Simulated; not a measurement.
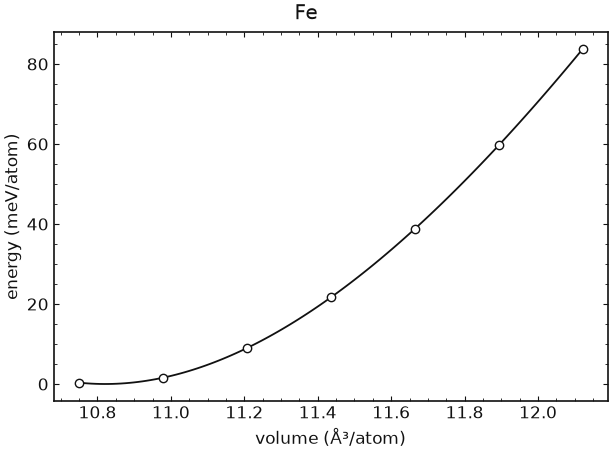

The plot gives the computed energy against volume for Fe, space group Fmmm (No. 69).

The given structure:
```
CELL_PARAMETERS angstrom
0.00000 1.94174 1.96511
1.49844 0.00000 1.96511
1.49844 1.94174 0.00000
ATOMIC_POSITIONS crystal
Fe 0.00000 0.00000 0.00000
```

Calculation: all-electron LAPW DFT, collinear spins; energies at scaled volumes of the given cell, shape and fractions fixed, counted from the fit's minimum, third-order Birch-Murnaghan fit. Level: PBEsol, collinear spin.

```tsv
setting	value
k mesh	13×13×13
occupations	Fermi–Dirac
smearing width	0.05 eV
potentials	all electron LAPW, scalar relativistic
program settings	basis error eV/atom 0.001
```

This calculation gives: equilibrium volume 10.82 Å³/atom and bulk modulus 228 GPa.

Now the level changes from PBEsol to r2SCAN. What happens?

The equilibrium volume rises from 10.82 to 11.81 Å³/atom (+9.1 %) and the bulk modulus falls from 228 to 188 GPa (−18 %).

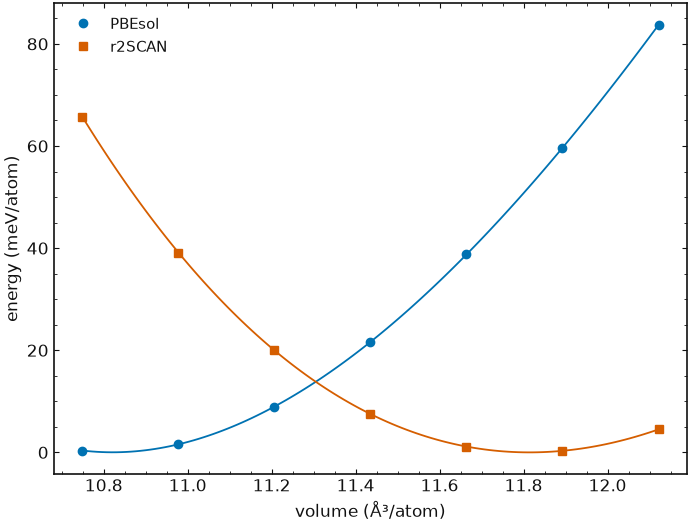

The two results together.

For both, limits of the calculation: the atomic fractions, and in a volume scan the shape, are frozen while scaling, which makes layered, chain and framework solids too stiff.

V0 and the bulk modulus come from third-order Birch–Murnaghan fits.

Wall times: PBEsol equation of state, 3.1 min; r2SCAN equation of state, 4.3 min. They ran on 2 threads of Arm Neoverse V2. This isn't a like-for-like benchmark. The hosts were shared with other jobs. The program was a development build.
